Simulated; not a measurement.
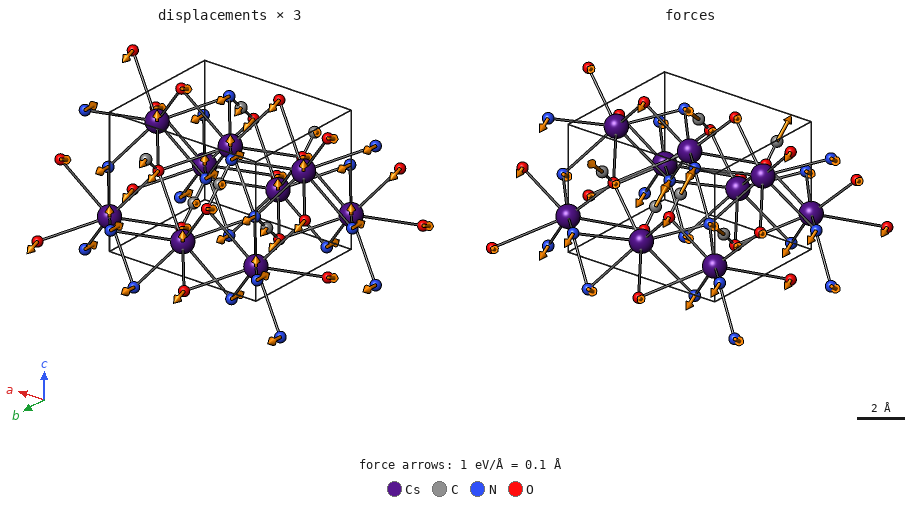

Left: crystalline CsCNO (set up in Ima2) in its unrelaxed database cell, with orange arrows for the displacements applied to it (without the part that the change of the cell carries along). Right: the displaced structure with the computed forces. Besides, the cell is strained by +1.3 % along b, +0.1 % along a, −8.3 % along c (volume −7.0 %). The picture is a ball-and-stick view of the conventional cell (2 times the calculation's cell), seen from a free direction. Lengths and directions refer to the drawn axes.

These are results of an electronic-structure code, DFT r2SCAN, scalar-relativistic, plane waves, PAW, not measurements. Settings: plane-wave cutoff 500 eV; k-point mesh 6 × 6 × 6; occupations gaussian; smearing width 0.02 eV; no spin polarisation.

**How do the forces relate to the distortion?**

Atoms are displaced by up to 0.31 Å (root mean square over those that move 0.25 Å) relative to the cell. No relaxation follows. Some distances before and after: Cs–O 3.319 → 2.896 Å, Cs–O 3.306 → 3.592 Å, Cs–N 3.313 → 3.055 to 3.394 Å, C–N 1.199 → 1.324 Å. The space group stays Ima2 (No. 46). It costs 257 meV per atom. Pressure: −2.3 GPa before, −0.1 GPa after. The principal stresses (compression positive) are 2.3 GPa along a, 1.6 GPa along c, −4.3 GPa along b. The largest forces, 14 eV/Å, act on 2 C atoms of the calculation's cell. The forces have little in common with the displacements (cosine −0.24). The gap on the k-mesh goes from 4.99 to 4.07 eV.

Of two timed runs behind this (r2SCAN single point; inputs of 8 atoms), the shorter needed 52 s of wall time and the longer 68 s, on one thread of Intel Xeon Platinum 8259CL (Skylake/Cascade Lake). Launch command: `dft run input.yaml --threads 1 --pin off --max-ram 2560MiB --backend cpu --events-out ev --progress --plain --runs-dir out`. The hosts were shared, and the program was a development build.
